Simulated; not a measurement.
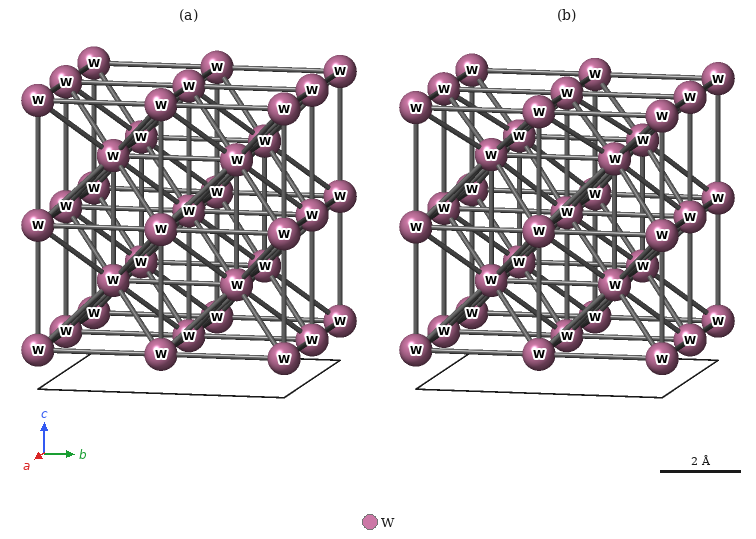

The structure of a slab of composition W (cut from the Im-3m phase) before (left) and after (right) a constrained relaxation, at one scale.

The picture is a ball-and-stick view of the cell of the calculation, outlined in the plane, without the vacuum (origin shifted), seen slightly off an axis.

Case: clean slab, lower planes held. The slab is the (1 0 0) face of W. 8 atoms are held fixed.

Computed with DFT PBE, scalar-relativistic, plane waves, PAW. Settings: plane-wave cutoff 420 eV; k-point mesh 3 × 3 × 1; occupations gaussian; smearing width 0.1 eV; no spin polarisation; dipole correction; atoms relaxed in a fixed cell; force threshold 0.03 eV/Å; at most 70 steps.

> Describe what moved and what it gained.

The largest moves, 0.18 Å, are those of W atoms. The cell doesn't change. Some distances before and after: W–W 3.184 → 3.045 Å, W–W 2.757 → 2.643 Å, W–W 3.184 → 3.140 Å, W–W 2.757 → 2.797 Å. Over 4 accepted moves (5 points after the start) the energy falls by 0.679 eV per cell of the calculation. Largest force component left free by the constraints: 1.6 eV/Å at the start, 0.018 eV/Å at the end. 1 step only repeated the SCF at the same geometry. Cost: 83 s on 4 threads of Arm Neoverse V2, with other jobs on the host, peak memory 2 GiB.
